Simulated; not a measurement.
**From W to Ga**

System: W (1 atom in the cell).
Method of run 1: DFT PBEsol, scalar-relativistic, plane waves, PAW, no spin polarisation.
System of run 2: Ga (1 atom in the cell).

On run 1: The structure was made by swapping elements on the sites of another compound; it need not be a known phase. On run 2: The structure was made by swapping elements on the sites of another compound; it need not be a known phase. It belongs to a series of runs on one base structure; here: V -> Ga on all its sites. Text and figures count atoms from 1; the logs count them from 0 in places.

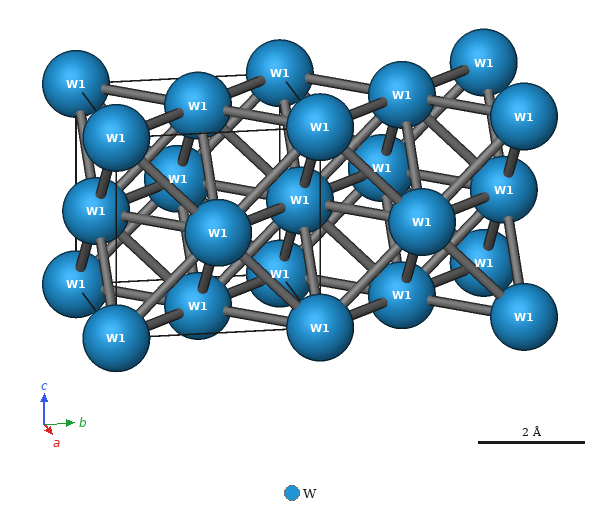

**Figure 1.** The structure as given in the input (ball-and-stick view of the cell 4 times as large as that of the calculation, set on its symmetry axes, repeated 1 × 2 × 1, seen slightly off an axis; atoms are numbered from 1 in the order of the input). Near neighbours in the crystal (not all of them lie inside the picture): W has 12 W at 2.77 Å.

Input file, run 1:
```yaml
crystal:
  lattice:
    - [0.0, 1.9604698869, 1.9604698869]
    - [1.9604698869, 0.0, 1.9604698869]
    - [1.9604698869, 1.9604698869, 0.0]
  atoms:
    - { symbol: W, position: [0.0, 0.0, 0.0] }
basis:
  ecutwfc: 420
kpoints:
  mp_grid: { grid: [8, 8, 8] }
hamiltonian:
  xc: pbesol
scf:
  occupations: { method: gaussian, width: 0.1 }
output:
  forces: true
  stress: true
  eigenvalues: true
```

Hardware: 1 thread of an Arm (aarch64) CPU, shared host.

Output, shortened to warnings, some set-up lines, iterations and results (run 1):
```
Basis set: ecut = 420 eV, 283 PW (Γ), exchange–correlation on 40×40×40 points (8 copies of the dense FFT grid, shifted against one another)
Symmetry: 48 space group operations
k-points: 29 of 512
Initial density: superposition of atomic densities (neutral atoms: chi_scale 0, normalization atom), corrected by the library's trained network
[...]
SCF iter   1: F=—  HF=-10256.028119 eV  |F-HF|=—  |Δ(HF+E_count)|=         —  Δρ=3.96e-3  dr2=1.25e-3  ethr=1.77e-3  ⟨swp⟩=5.0  Hψ=1714  notcnv=0
SCF iter   2: F=—  HF=-10256.027669 eV  |F-HF|=—  |Δ(HF+E_count)|=   4.50e-4  Δρ=1.75e-3  dr2=1.49e-4  ethr=8.92e-6  ⟨swp⟩=1.8  Hψ=607  notcnv=0
SCF iter   3: F=—  HF=-10256.027710 eV  |F-HF|=—  |Δ(HF+E_count)|=   4.07e-5  Δρ=3.93e-4  dr2=6.22e-6  ethr=1.07e-6  ⟨swp⟩=1.1  Hψ=326  notcnv=0
SCF iter   4: F=—  HF=-10256.027710 eV  |F-HF|=—  |Δ(HF+E_count)|=   8.12e-7  Δρ=1.93e-5  dr2=1.92e-8  ethr=4.44e-8  ⟨swp⟩=1.6  Hψ=389  notcnv=0
SCF iter   5: F=-10256.027710 eV  HF=-10256.027710 eV  |F-HF|=1.64e-10  |Δ(HF+E_count)|=   1.99e-9  Δρ=4.45e-6  dr2=9.16e-10  ethr=1.37e-10  ⟨swp⟩=2.0  Hψ=521  notcnv=0
SCF iter   6: F=-10256.027710 eV  HF=-10256.027710 eV  |F-HF|=1.09e-11  |Δ(HF+E_count)|=  4.73e-11  Δρ=4.63e-7  dr2=5.71e-12  ethr=6.54e-12  ⟨swp⟩=1.7  Hψ=927  notcnv=0
SCF 1 converged in 6 iterations: F = -10256.027710 eV  dr2 = 5.71e-12
SCF converged after 6 iterations
Free energy (F): -10256.027710 eV
Harris-Foulkes:  -10256.027710 eV  (|F-HF|=1.09e-11)
Internal energy: -10256.020967 eV  (E = F + TS)
E sigma→0 (E₀):  -10256.024339 eV
Entropy (-TS):   -0.006743 eV (-6.743 meV/atom)
Fermi energy:    23.198816 eV
--- Per-component energies (eV) ---
  E_band       = -64.245543
  E_kinetic    = 453.361488
  E_local      = -567.520361  (includes V_loc(G=0)·N_el)
  E_nonlocal   = 3.928826
  E_hartree    = 206.634439
  E_xc         = -266.126194
  E_vxc        = -239.828447  (∫ρ·V_xc dr)
  E_paw        = -8436.406777  (= ΣΔE_a)
  E_vpaw       = -127.455891  (= ΣTr[D̂ρ^β])
  E_aug_tail   = -0.000064  (compensation charges beyond the density's cutoff)
  E_ewald      = -1650.114115
  E_core_change = 0.221792  (= ΣΔE_core)
  E_smearing   = -0.006743  (= −TS)
  E_closure    = -0.000000  (closes the sum)
  Σ components = -10256.027710   (vs F -10256.027710, Δ=0.00e0)
--- Forces (eV/Å), atoms counted from 1 ---
  atom   1  W     -0.00000000    -0.00000000    -0.00000000
  max |Σ_I F_I| component: 2.63e-31 eV/Å
--- Stress (GPa, compression-positive) ---
       19.818684       0.000000       0.000000
        0.000000      19.818684      -0.000000
        0.000000      -0.000000      19.818684
  P = ⅓ Tr σ = 19.8187 GPa (198.187 kbar)
```

For run 2 the input was changed thus:
```diff
-    - [0.0, 1.9604698869, 1.9604698869]
-    - [1.9604698869, 0.0, 1.9604698869]
-    - [1.9604698869, 1.9604698869, 0.0]
+    - [0.0, 1.6171144522, 1.6171144522]
+    - [1.6171144522, 0.0, 1.6171144522]
+    - [1.6171144522, 1.6171144522, 0.0]
-    - { symbol: W, position: [0.0, 0.0, 0.0] }
+    - { symbol: Ga, position: [0.0, 0.0, 0.0] }
-  mp_grid: { grid: [8, 8, 8] }
+  mp_grid: { grid: [10, 10, 10] }
```

Predict how the results change.

The total energies belong to different systems, so their difference says nothing on which is more stable or more accurate. The pressure goes from 19.82 to 258.95 GPa. The volume per atom goes from 15.07 to 8.46 Å³. The number of SCF iterations is the same. The irreducible k-points go from 29 to 47. The plane waves at Γ go from 283 to 169.

Output, shortened to warnings, some set-up lines, iterations and results (run 2):
```
Basis set: ecut = 420 eV, 169 PW (Γ), exchange–correlation on 32×32×32 points (8 copies of the dense FFT grid, shifted against one another)
Symmetry: 48 space group operations
k-points: 47 of 1000
Initial density: superposition of atomic densities (neutral atoms: chi_scale 0, normalization atom), corrected by the library's trained network
[...]
SCF iter   1: F=—  HF=-3739.463291 eV  |F-HF|=—  |Δ(HF+E_count)|=         —  Δρ=4.83e-3  dr2=1.10e-3  ethr=1.77e-3  ⟨swp⟩=5.5  Hψ=3256  notcnv=0
SCF iter   2: F=—  HF=-3739.462986 eV  |F-HF|=—  |Δ(HF+E_count)|=   3.06e-4  Δρ=2.22e-3  dr2=1.55e-4  ethr=8.47e-6  ⟨swp⟩=1.9  Hψ=1000  notcnv=0  defer=1
SCF iter   3: F=—  HF=-3739.462959 eV  |F-HF|=—  |Δ(HF+E_count)|=   2.68e-5  Δρ=7.32e-4  dr2=2.74e-5  ethr=1.19e-6  ⟨swp⟩=2.0  Hψ=752  notcnv=0  defer=1
SCF iter   4: F=—  HF=-3739.462920 eV  |F-HF|=—  |Δ(HF+E_count)|=   3.84e-5  Δρ=1.90e-4  dr2=6.78e-7  ethr=2.11e-7  ⟨swp⟩=2.0  Hψ=803  notcnv=0  defer=1
SCF iter   5: F=—  HF=-3739.462921 eV  |F-HF|=—  |Δ(HF+E_count)|=   5.74e-7  Δρ=3.34e-5  dr2=5.20e-8  ethr=5.21e-9  ⟨swp⟩=2.0  Hψ=804  notcnv=0  defer=1
SCF iter   6: F=-3739.462921 eV  HF=-3739.462921 eV  |F-HF|=3.40e-8  |Δ(HF+E_count)|=   2.18e-7  Δρ=9.02e-6  dr2=3.73e-9  ethr=4.00e-10  ⟨swp⟩=6.7  Hψ=2588  notcnv=0
SCF 1 converged in 6 iterations: F = -3739.462921 eV  dr2 = 3.73e-9
SCF converged after 6 iterations
Free energy (F): -3739.462921 eV
Harris-Foulkes:  -3739.462921 eV  (|F-HF|=3.40e-8)
Internal energy: -3739.460600 eV  (E = F + TS)
E sigma→0 (E₀):  -3739.461760 eV
Entropy (-TS):   -0.002321 eV (-2.321 meV/atom)
Fermi energy:    26.676639 eV
--- Per-component energies (eV) ---
  E_band       = 143.050873
  E_kinetic    = 130.831711
  E_local      = -1158.227757  (includes V_loc(G=0)·N_el)
  E_nonlocal   = 425.719275
  E_hartree    = 607.511383
  E_xc         = -77.112397
  E_vxc        = -69.034263  (∫ρ·V_xc dr)
  E_paw        = -1944.145214  (= ΣΔE_a)
  E_vpaw       = -401.257844  (= ΣTr[D̂ρ^β])
  E_aug_tail   = -0.000150  (compensation charges beyond the density's cutoff)
  E_ewald      = -1724.900428
  E_core_change = 0.862978  (= ΣΔE_core)
  E_smearing   = -0.002321  (= −TS)
  E_closure    = 0.000000  (closes the sum)
  Σ components = -3739.462921   (vs F -3739.462921, Δ=0.00e0)
--- Forces (eV/Å), atoms counted from 1 ---
  atom   1  Ga    -0.00000000     0.00000000    -0.00000000
  max |Σ_I F_I| component: 9.86e-32 eV/Å
--- Stress (GPa, compression-positive) ---
      258.952600      -0.000000       0.000000
       -0.000000     258.952600       0.000000
        0.000000       0.000000     258.952600
  P = ⅓ Tr σ = 258.9526 GPa (2589.526 kbar)
```

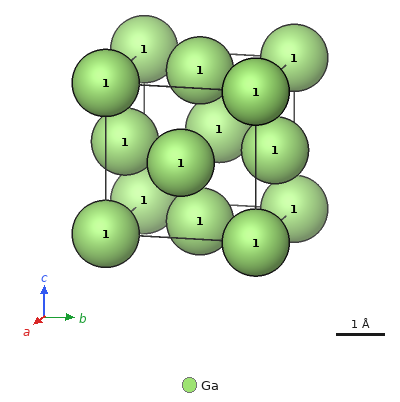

**Figure 2.** The input structure of run 2 (spheres-only view of the cell 4 times as large as that of the calculation, set on its symmetry axes, seen slightly off an axis; atoms are numbered from 1 in the order of the input).

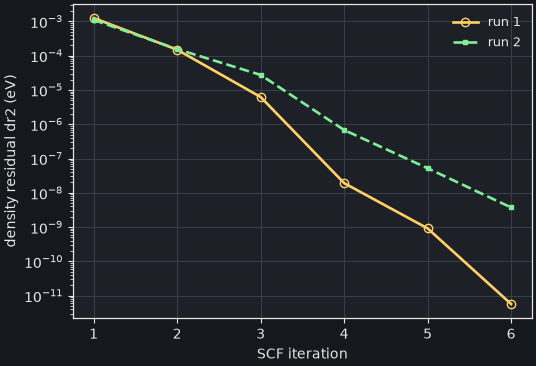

**Figure 3.** Convergence of the two runs: density residual dr2 against the SCF iteration. Run 1 takes 6 iterations in all, and run 2 takes 6.

The two runs side by side:

```tsv
quantity	run 1	run 2
outcome	converged	converged
free energy per atom (eV)	−10256.0277	−3739.4629
energy per atom, smearing taken to zero (eV)	−10256.0243	−3739.4618
gap on the mesh (eV)	0.00	0.00
pressure (GPa)	19.82	258.95
volume per atom (Å³)	15.07	8.46
largest force (eV/Å)	0.000	0.000
SCF iterations	6	6
irreducible k-points	29	47
plane waves at Γ	283	169
wall time (shared host)	0.61 s	0.73 s
```

For run 1: Spin–orbit coupling is left out, which matters for W. The cell is under a pressure of 19.8 GPa at this level, so it is not at its volume of zero pressure. For run 2: The cell is under a pressure of 259 GPa at this level, so it is not at its volume of zero pressure.
